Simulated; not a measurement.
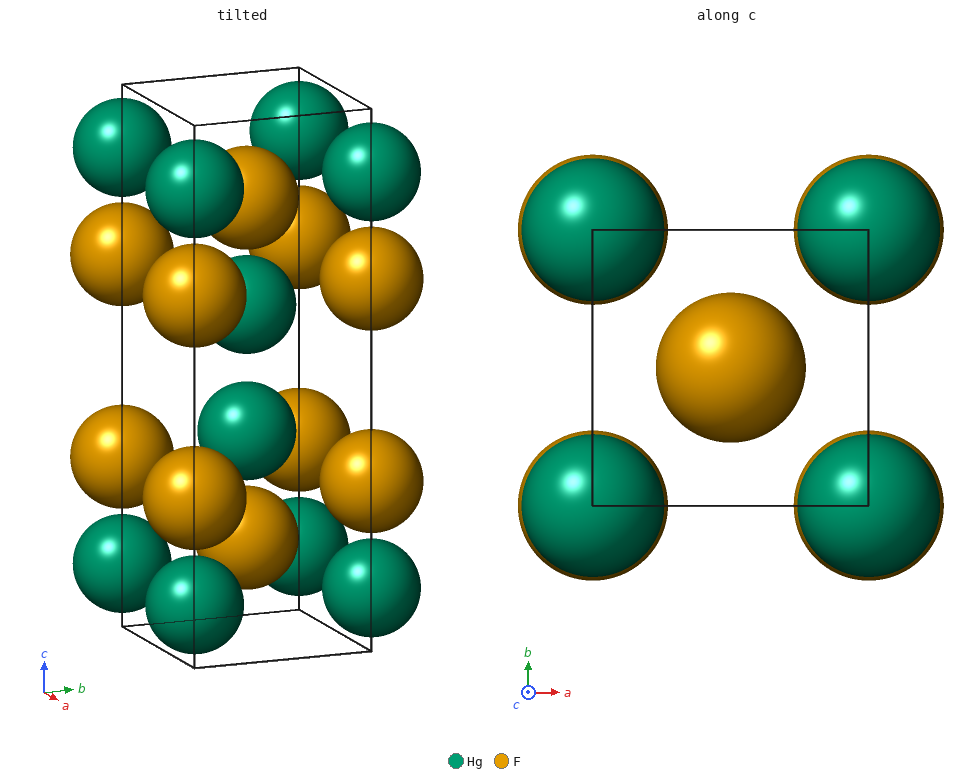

We look at a space-filling model of the crystal slightly off an axis and along the c axis. The conventional unit cell is outlined; an atom on or near a face, edge or corner is repeated at each equivalent position.

HgF, space group I4/mmm (No. 139), a = 3.749 Å, b = 3.749 Å, c = 10.945 Å, α = 90.00°, β = 90.00°, γ = 90.00°. The structure was taken from a structure as deposited in the Crystallography Open Database. Earlier steps of the study may have refined or changed the cell and positions. It was run through an electronic-structure code as a DFT input.

This one geometry was computed with an electronic-structure code (DFT, plane waves, PAW) at four levels of theory: PBE+D3(BJ) with spin-orbit coupling, PBEsol, r2SCAN and PBE+D3(BJ).

Which level gives the highest pressure at this volume, and what does that say about its equilibrium volume?

Answer. Highest: PBE+D3(BJ) with spin-orbit coupling (-0.4 GPa) and PBE+D3(BJ) (0.0 GPa), which points to the largest equilibrium volume. Lowest, with the smallest volume: PBEsol (-2.3 GPa). Levels within 0.5 GPa of each other can't be told apart.

How does the band gap change with the level of theory?

Answer. PBEsol: a gap of 1.70 eV, indirect; PBE+D3(BJ): a gap of 1.73 eV, indirect; PBE+D3(BJ) with spin-orbit coupling: a gap of 1.76 eV, indirect; r2SCAN: a gap of 1.98 eV, indirect.

Collect the results in a table.

Answer.
| level | cutoff (eV) | k-mesh of the run's cell | gap (eV) | pressure (GPa) |
| --- | --- | --- | --- | --- |
| PBE+D3(BJ) with spin-orbit coupling | 420 | 10×10×10 | 1.76 | -0.4 |
| PBEsol | 420 | 10×10×10 | 1.70 | -2.3 |
| r2SCAN | 500 | 10×10×10 | 1.98 | -1.8 |
| PBE+D3(BJ) | 420 | 10×10×10 | 1.73 | 0.0 |

Gaps are taken on the k-mesh, the band path or extra points of each run.

Wall-clock times with 4 atoms in the input: PBE+D3(BJ) single point, 76 s; PBEsol single point, 87 s; PBE+D3(BJ) single point with spin-orbit coupling, 3.3 min; r2SCAN single point, 3.4 min. They ran on one thread of Arm Neoverse V1 (where recorded). Each time covers all that its run computed. Some hosts were shared, and the program was a development build.
